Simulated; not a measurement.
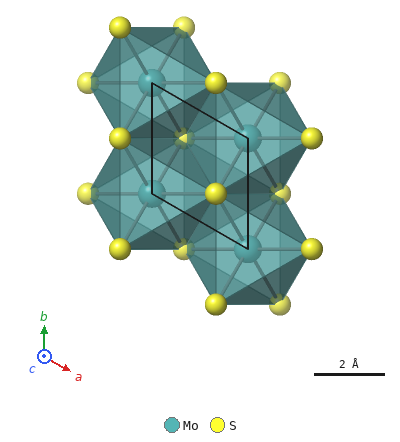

**Figure 1.** The structure as given in the input (polyhedral view of the cell of the calculation, along the c axis; polyhedra are completed across the faces of the cell).

## MoS2: geometry relaxation

System: MoS2 (P-3m1, 3 atoms in the cell).
Method: DFT PBE+D3(BJ), scalar-relativistic, plane waves, PAW, no spin polarisation.

The structure derives from a Materials Project entry.

Output:
```
Engine: dft, x86_64-unknown-linux-gnu
Pseudopotentials: kind: paw
Pseudopotential: Mo, paw, valence charge 14, recommended cutoff 420 eV (normal), Mo.paw
Pseudopotential: S, paw, valence charge 6, recommended cutoff 420 eV (normal), S.paw
Functional definition: PBE
  parameter kappa = 0.804
  parameter beta = 0.06672455060314922
  exchange = pbe_x(kappa = kappa, mu = beta*pi^2/3)
  correlation = pbe_c(beta = beta)
Crystal: 3 atoms, lattice volume = 50.684 Å³
Basis set: ecut = 420 eV, 991 PW (Γ), exchange–correlation on 48×48×80 points (8 copies of the dense FFT grid, shifted against one another)
Bands: 17, of which v1, the nominal top of the filled ones, is band 13 counted from 1 (12 counted from 0)
Symmetry: 12 space group operations
Space group: P-3m1 (ITA 164), of the structure as read, at distance tolerance 3.7e-5 Å
k-points: 266 of 2592
Non-local potential: Mo, projectors of the file, l = 0: 3, l = 1: 2, l = 2: 2, l = 3: 1
Non-local potential: S, projectors of the file, l = 0: 2, l = 1: 2, l = 2: 2
PAW form: soft (Blöchl's): semilocal exchange-correlation on the pseudo side does not see the compensation charge
PAW one-centre angular grid: Mo, 590 points (default); XC on 64 Gauss nodes
PAW one-centre angular grid: S, 110 points (default); XC on 64 Gauss nodes
Initial density: superposition of atomic densities (neutral atoms: chi_scale 0, normalization atom), corrected by the library's trained network
Initial wavefunctions: pseudopotential atomic-orbital guess
Functional: x = pbe(κ = 0.804, μ = 0.2195149727645171), c = pbe(β = 0.06672455060314922)
SCF iter   1: F=—  HF=-6763.250147 eV  |F-HF|=—  |Δ(HF+E_count)|=         —  Δρ=4.62e-3  dr2=1.82e-2  ethr=1.77e-3  ⟨swp⟩=5.2  Hψ=24055  notcnv=0
preconditioner: auto → Kerker (q_TF=auto, 2.441 Å⁻¹)  [metal: Δε(μ)=0.004 eV  Ē_g=8.018 eV  σ=0.100 eV  W_gap=0.02  n_scr=10 (ndim 8)  ℏωp=22.1 eV  f_vac=0.002  D(μ)=1.24/eV (n_scr^D=2)]
SCF iter   2: F=—  HF=-6763.248508 eV  |F-HF|=—  |Δ(HF+E_count)|=   1.64e-3  Δρ=2.39e-3  dr2=5.67e-3  ethr=6.99e-5  ⟨swp⟩=1.0  Hψ=6650  notcnv=0
SCF iter   3: F=—  HF=-6763.248196 eV  |F-HF|=—  |Δ(HF+E_count)|=   3.12e-4  Δρ=3.67e-4  dr2=1.98e-4  ethr=2.18e-5  ⟨swp⟩=2.0  Hψ=6923  notcnv=0
SCF iter   4: F=—  HF=-6763.248172 eV  |F-HF|=—  |Δ(HF+E_count)|=   2.42e-5  Δρ=1.08e-4  dr2=6.80e-6  ethr=7.60e-7  ⟨swp⟩=2.3  Hψ=6085  notcnv=0
SCF iter   5: F=—  HF=-6763.248226 eV  |F-HF|=—  |Δ(HF+E_count)|=   5.36e-5  Δρ=3.35e-5  dr2=8.85e-7  ethr=2.61e-8  ⟨swp⟩=2.5  Hψ=7408  notcnv=0
SCF iter   6: F=-6763.248226 eV  HF=-6763.248226 eV  |F-HF|=4.14e-8  |Δ(HF+E_count)|=   1.97e-7  Δρ=1.06e-5  dr2=9.98e-8  ethr=3.85e-10  ⟨swp⟩=6.9  Hψ=30108  notcnv=0
SCF 1 converged in 6 iterations: F = -6763.248226 eV  dr2 = 9.98e-8
  greatest PAW one-centre occupation: 0.998 electrons in one spin orbital (limit 2), on the Mo atom at site 0 (counted from 0), in its partial waves of l = 0
relax step   1: F+E_penalty+E_count = -6763.24822580 eV  Δ(F+E_penalty+E_count) = +0.000e0 eV  max|allowed force component| = 7.888e-4 eV/Å  Δτ_max = 0.0000 Å  P = -0.014 GPa  Ω = 50.684 Å³  (6 SCF iters, dr2 threshold 1.00e-7 eV, accepted)
Initial density: handed on by an earlier stage of this run
Initial wavefunctions: pseudopotential atomic-orbital guess (no wavefunctions were taken with the density)
iter 1 solved again at ethr=1.75e-7 eV; its pass at ethr=3.10e-3 eV (dr2=4.55e-5 eV) is discarded
SCF iter   1: F=—  HF=-6763.248170 eV  |F-HF|=—  |Δ(HF+E_count)|=         —  Δρ=1.07e-5  dr2=1.06e-7  ethr=1.75e-7  ⟨swp⟩=3.1  Hψ=36570  notcnv=0
preconditioner: auto → Kerker (q_TF=auto, 2.441 Å⁻¹)  [metal: Δε(μ)=0.016 eV  Ē_g=8.004 eV  σ=0.100 eV  W_gap=0.09  n_scr=10 (ndim 8)  ℏωp=22.1 eV  f_vac=0.003  D(μ)=1.22/eV (n_scr^D=2)]
SCF iter   2: F=—  HF=-6763.248226 eV  |F-HF|=—  |Δ(HF+E_count)|=   5.54e-5  Δρ=7.80e-6  dr2=6.03e-8  ethr=4.06e-10  ⟨swp⟩=2.2  Hψ=7188  notcnv=0
SCF iter   3: F=—  HF=-6763.248226 eV  |F-HF|=—  |Δ(HF+E_count)|=   4.16e-8  Δρ=2.02e-6  dr2=3.95e-9  ethr=2.32e-10  ⟨swp⟩=2.0  Hψ=6826  notcnv=0
SCF iter   4: F=—  HF=-6763.248226 eV  |F-HF|=—  |Δ(HF+E_count)|=  3.58e-10  Δρ=1.33e-6  dr2=1.44e-9  ethr=1.52e-11  ⟨swp⟩=2.1  Hψ=5575  notcnv=0
iter 5 did not close the SCF: its close was put off for the readings that it lacked (scf_convergence_deferred on its scf_iter line)
SCF iter   5: F=-6763.248226 eV  HF=-6763.248226 eV  |F-HF|=9.09e-13  |Δ(HF+E_count)|=  4.00e-11  Δρ=1.73e-7  dr2=1.50e-11  ethr=5.53e-12  ⟨swp⟩=2.4  Hψ=6410  notcnv=0
SCF iter   6: F=-6763.248226 eV  HF=-6763.248226 eV  |F-HF|=1.82e-12  |Δ(HF+E_count)|=  5.46e-12  Δρ=3.55e-8  dr2=6.63e-13  ethr=1.00e-12  ⟨swp⟩=5.0  Hψ=21006  notcnv=0
SCF 2 converged in 6 iterations: F = -6763.248226 eV  dr2 = 6.63e-13
relax step   2: F+E_penalty+E_count = -6763.24822583 eV  Δ(F+E_penalty+E_count) = -3.117e-8 eV  max|allowed force component| = 8.322e-4 eV/Å  Δτ_max = 0.0000 Å  P = -0.014 GPa  Ω = 50.684 Å³  stress off target by 4.24e-2 GPa  SCF on the basis re-selected at this cell (its energy is not comparable with the rows above)  (6 SCF iters)
```

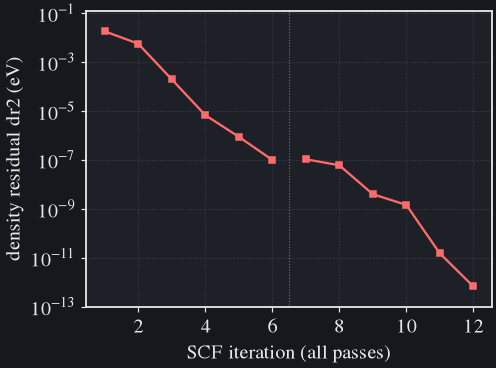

**Figure 2.** Convergence of the self-consistent field: density residual dr2 against the SCF iteration. The dotted lines part the SCF passes of the relaxation: geometry steps, rejected trials and re-solves on a re-selected basis. The passes take 6 and 6 iterations.

```
basis re-selected at this cell: Δ(F+E_penalty+E_count) = -3.117e-8 eV, ΔP = -0.000 GPa vs the last step (what re-selecting the basis moved, of the pressure what is left beyond the Pulay correction that the steps carried, after the strain that the cell walked since its last selection, with what the two solves' SCF thresholds leave and, on support functions, any second-order correction that the steps lacked; it is no measure of the basis error at this ecutwfc). This SCF's stress stands 4.24e-2 GPa from its target on what of the cell is left free (relax.cell.stress_tol is 5.00e-2 GPa) and its largest allowed force component is 8.32e-4 eV/Å (relax.f_tol is 5.00e-3 eV/Å): within both
SCF converged after 6 iterations
Free energy (F): -6763.248226 eV
Harris-Foulkes:  -6763.248226 eV  (|F-HF|=1.82e-12)
Internal energy: -6763.242125 eV  (E = F + TS)
E sigma→0 (E₀):  -6763.245176 eV
Entropy (-TS):   -0.006101 eV (-2.034 meV/atom)
Fermi energy:    12.061892 eV
--- Per-component energies (eV) ---
  E_band       = -131.452311
  E_kinetic    = 656.529098
  E_local      = -1715.707450  (includes V_loc(G=0)·N_el)
  E_nonlocal   = 199.669066
  E_hartree    = 643.307961
  E_xc         = -378.520625
  E_vxc        = -405.074839  (∫ρ·V_xc dr)
  E_paw        = -4401.638494  (= ΣΔE_a)
  E_vpaw       = -153.484144  (= ΣTr[D̂ρ^β])
  E_aug_tail   = 0.000047  (compensation charges beyond the density's cutoff)
  E_ewald      = -1765.530502
  E_disp       = -1.351227  (pairwise vdW)
  E_smearing   = -0.006101  (= −TS)
  E_closure    = -0.000000  (closes the sum)
  Σ components = -6763.248226   (vs F -6763.248226, Δ=0.00e0)
--- Forces (eV/Å), atoms counted from 1 ---
  atom   1  Mo     0.00000000     0.00000000     0.00000000
  atom   2  S      0.00000000    -0.00000000     0.00083221
  atom   3  S     -0.00000000     0.00000000    -0.00083221
  max |Σ_I F_I| component: 4.63e-18 eV/Å
--- Stress (GPa, compression-positive) ---
        0.000111       0.000000       0.000000
       -0.000000       0.000111      -0.000000
       -0.000000      -0.000000      -0.042421
  P = ⅓ Tr σ = -0.0141 GPa (-0.141 kbar)
--- Band table (eV; the first three rows and the last of 266) ---
  k-point 0: bands = ["-49.7029", "-23.7778", "-23.6678", "-23.6678", "-3.2061", "-1.3312", "4.7869", "8.1239", "8.1239", "10.6219", "10.8598", "11.1498", "11.1498", "11.9006", "11.9006", "15.0151", "15.0151"]
  k-point 1: bands = ["-49.7029", "-23.7779", "-23.6678", "-23.6678", "-3.1559", "-1.4272", "4.9497", "8.1290", "8.1290", "9.9429", "11.1465", "11.1465", "11.3939", "11.8628", "11.8628", "15.0860", "15.0860"]
  k-point 2: bands = ["-49.7029", "-23.7780", "-23.6678", "-23.6678", "-3.0109", "-1.6771", "5.3931", "8.1416", "8.1416", "9.0822", "11.1387", "11.1387", "11.7758", "11.7758", "11.8478", "15.2564", "15.2564"]
  k-point 265: bands = ["-49.6593", "-23.9319", "-23.9319", "-23.6910", "-0.7914", "-0.7914", "6.2878", "6.2878", "6.8365", "7.7756", "8.1353", "8.1353", "12.1487", "12.1487", "12.9010", "16.0879", "16.0879"]
--- Relaxed structure (1 steps of the walk, 1 accepted, 1 SCFs on fresh bases) ---
  F+E_penalty+E_count = -6763.24822583 eV   max|allowed force component| = 8.322e-4 eV/Å   (the final SCF, on the basis selected at the relaxed cell)
  cell:  # Å, volume = 50.6844 Å³
    - [3.174765715773045, 0.0, 0.0]
    - [-1.5873828578865226, 2.7494277609233437, 0.0]
    - [0.0, 0.0, 5.8065784942]
  atoms:
    - { symbol: Mo, position: [0.0, 0.0, 0.5] }
    - { symbol: S, position: [0.3333333333333333, 0.6666666666666666, 0.22908318569999997] }
    - { symbol: S, position: [0.6666666666666666, 0.3333333333333333, 0.7709168142999999] }
```

Trajectory as extended XYZ (Å, eV, eV/Å), 2 frames, from step=1 to step=2:
```
3
Lattice="3.1748 0.0000 0.0000 -1.5874 2.7494 0.0000 0.0000 0.0000 5.8066" Properties=species:S:1:pos:R:3:forces:R:3 step=1 energy=-6763.24823 pressure_GPa=-0.01
Mo    0.0000    0.0000    2.9033    0.0000   0.0000   0.0000
S     0.0000    1.8330    1.3302    0.0000   0.0000   0.0008
S     1.5874    0.9165    4.4764    0.0000   0.0000  -0.0008
3
Lattice="3.1748 0.0000 0.0000 -1.5874 2.7494 0.0000 0.0000 0.0000 5.8066" Properties=species:S:1:pos:R:3:forces:R:3 step=2 energy=-6763.24823 pressure_GPa=-0.01
Mo    0.0000    0.0000    2.9033    0.0000   0.0000   0.0000
S     0.0000    1.8330    1.3302    0.0000   0.0000   0.0008
S     1.5874    0.9165    4.4764    0.0000   0.0000  -0.0008
```

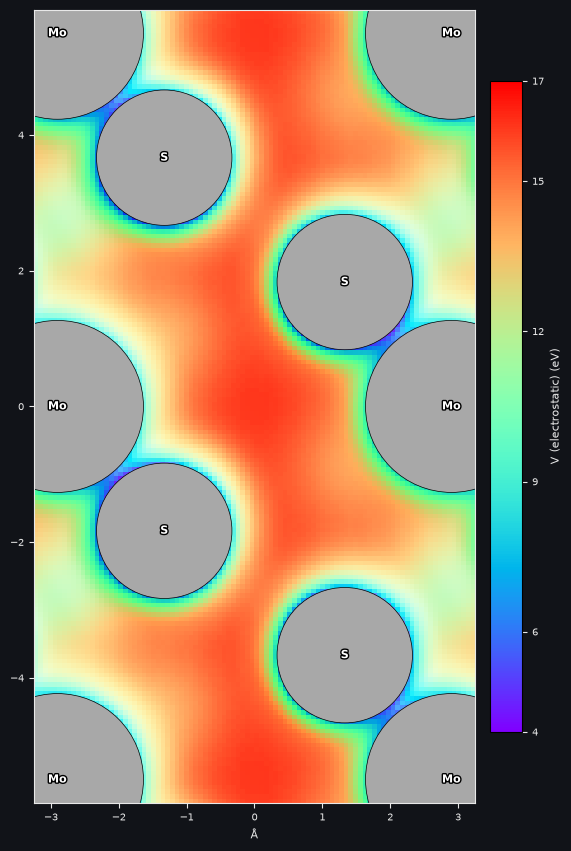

**Figure 3.** Electrostatic potential energy of an electron on the (110) plane of the conventional cell. Grey discs, where drawn, cover atomic cores. Outside the cores the potential energy rises away from the atoms and is highest about 2.2 Å from the nearest atoms; outside the discs it spans about 12 eV, and its zero is arbitrary. In a PAW calculation such maps are meaningful between the atoms, not at the nuclei.

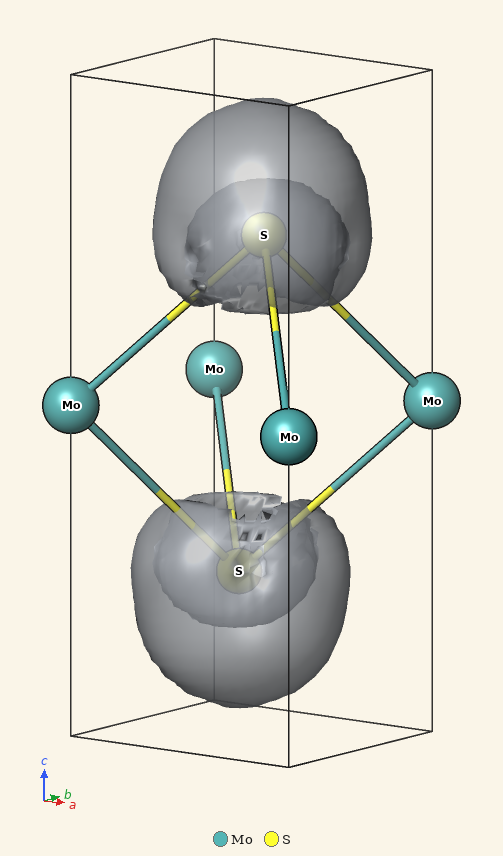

**Figure 4.** Isosurface of the ELF at 0.8 (grey), seen slightly off an axis. Core shells and regions of very low density are left out. Sticks mark near contacts. The outline is the cell set on symmetry axes. Along the contacts the grid gives the following. Mo–S (2.42 Å): the ELF is about 0.40 at the midpoint.

The run was set up as follows.

Input:
```yaml
crystal:
  lattice:
    - [3.1747657158, 0.0, 0.0]
    - [-1.5873828579, 2.7494277609, 0.0]
    - [0.0, 0.0, 5.8065784942]
  atoms:
    - { symbol: Mo, position: [0.0, 0.0, 0.5] }
    - { symbol: S, position: [0.3333333333, 0.6666666667, 0.2290831857] }
    - { symbol: S, position: [0.6666666667, 0.3333333333, 0.7709168143] }
basis:
  ecutwfc: 420
kpoints:
  mp_grid: { grid: [18, 18, 8] }
hamiltonian:
  xc: pbe
  dispersion: d3bj
scf:
  occupations: { method: gaussian, width: 0.1 }
output:
  forces: true
  stress: true
  eigenvalues: true
  write_density: true
  write_potential: true
  elf: true
  volumetric_format: npy
relax:
  adjacent_minimum: "off"
  f_tol: 0.005
  max_steps: 80
  cell: { stress_tol: 0.05 }
```

Launched with:
```bash
dft run input.yaml --threads 1 --pin off --max-ram 2560MiB --backend cpu --events-out ev --progress --plain --runs-dir out
```

Results in brief:

| quantity | value |
| --- | --- |
| outcome | converged |
| space group (tolerance 0.01 Å) | P-3m1 (164) |
| electrons treated | 26 |
| free energy | −6763.2482 eV |
| Fermi energy | 12.062 eV |
| gap on the k-point mesh | none (metallic) |
| pressure | −0.01 GPa |
| final volume | 50.68 Å³ |
| largest force (length of the vector) at the end | 0.001 eV/Å |
| final cell | a = 3.175 Å, b = 3.175 Å, c = 5.807 Å, α = 90.00°, β = 90.00°, γ = 120.00° |
| hardware | 1 thread of Intel Xeon (Sapphire Rapids), 32 GiB of memory available, shared host |
| wall time | 20 s |
| peak memory | 0.55 GiB |
